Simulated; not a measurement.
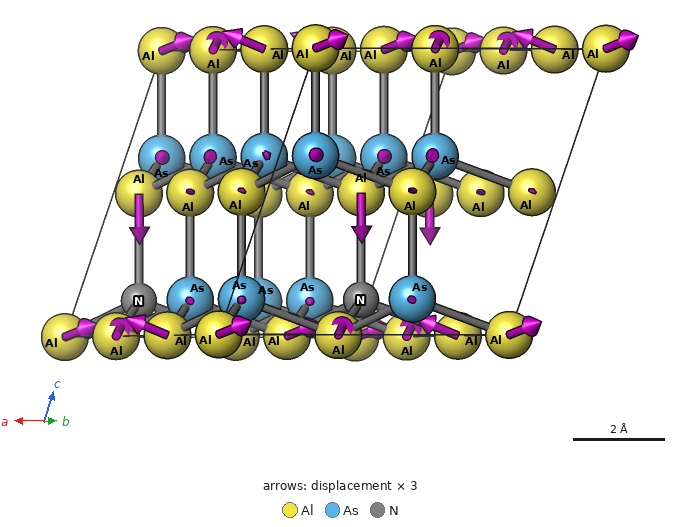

This is a relaxation of a crystal of Al6As5N (set up in Cm). The starting structure is drawn; purple arrows show the displacements (the part carried along by the change of the cell is left out), 3 times their true length.

The picture is a ball-and-stick view of the conventional cell (2 times the calculation's cell), seen from a free direction. Lengths and directions refer to the drawn axes.

Case: 1 of 6 As sites taken by N, cell and atoms relaxed.

Method: DFT PBE, scalar-relativistic, plane waves, PAW. Set-up: plane-wave cutoff 420 eV; k-point mesh 6 × 6 × 6; occupations gaussian; smearing width 0.02 eV; no spin polarisation; cell and atoms relaxed; force threshold 0.015 eV/Å; at most 60 steps.

Atoms of which element are displaced furthest, and by how much?

Answer. Aluminium: up to 0.39 Å, against 0.11 Å for arsenic.

What did the optimiser do to the structure, and how much energy did it gain?

Answer. Over 6 accepted moves (7 points after the start) the energy falls by 233 meV per atom. Largest force component: 1.8 eV/Å at the start, 0.0052 eV/Å at the end. The pressure goes from 3.03 to 0.00 GPa. The SCF was repeated once at an unchanged geometry on a basis and grid sized afresh for the cell, which shifted the energy by 0.1 meV per atom at most. The largest moves relative to the cell, 0.39 Å, are those of Al atoms. By element the largest moves are Al 0.39 Å, As 0.11 Å, N 0.01 Å. Cell: a 6.745 → 6.703 Å (−0.6 %), b 11.682 → 11.677 Å (0.0 %), c 6.745 → 6.693 Å (−0.8 %), β 109.5° → 108.9°. Volume −1.1 %. Among the contacts that change: Al–N 2.385 → 1.989 Å, Al–N 2.385 → 2.018 Å, Al–As 2.385 → 2.533 Å, Al–As 2.385 → 2.512 Å. Among the angles between lasting bonds that change: Al–As–Al 109.5° → 128.2°, As–Al–As 109.5° → 97.6°, As–Al–As 109.5° → 99.0°. The space group stays Cm (No. 8).

The PBE cell relaxation behind this (12 atoms in its input) took 3.5 min of wall time on 2 threads of Intel Xeon 6975P-C (Granite Rapids), with a peak memory of 1.1 GiB. Launch command: `dft run input.yaml --threads 2 --pin off --max-ram 5120MiB --backend cpu --events-out ev --progress --plain --runs-dir out`. The host was shared with other jobs. The program was a development build.
